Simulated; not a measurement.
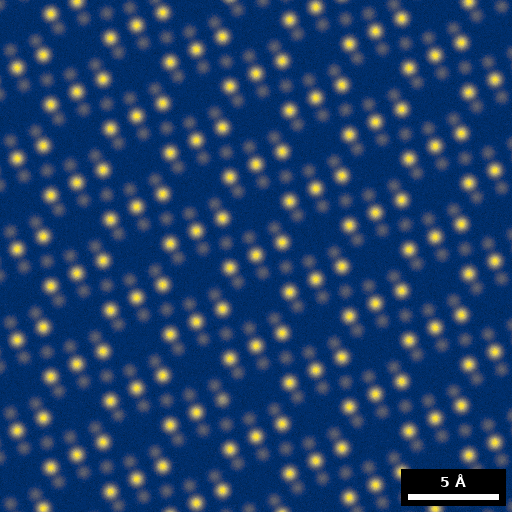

Dark-field STEM-like image of Ti3O5 (C2/c, No. 15) along [010]. The image is simulated as a sum over atoms of Z^1.7, blurred by a 0.50 Å probe (no channelling). The display is stretched by a gamma of 0.65; percentages refer to the linear signal. Shot noise was added.

The sample is 2 repeats (10.1 Å) thick. One point defect was put into the perfect crystal, without relaxing the atoms around it. Brightness is counted from the darkest point of the image. Host structure: the input geometry of an electronic-structure calculation (not necessarily at equilibrium).

Q: Where is the defect (in Å from the left and the top edge), and what does its contrast suggest?

A: At about 12 Å from the left and 22 Å from the top. The column is dimmer, which points to a vacancy or a lighter atom. The column holds 2 atoms (Ti) through the sample, and one Ti atom is missing, so its peak drops to about 50 % of that of its equals.

The calculation behind this (16 atoms in its input) took 3.5 s of wall time on 2 threads of Arm Neoverse V2, with a peak memory of 0.58 GiB. The host was shared with other jobs. The program was a development build.
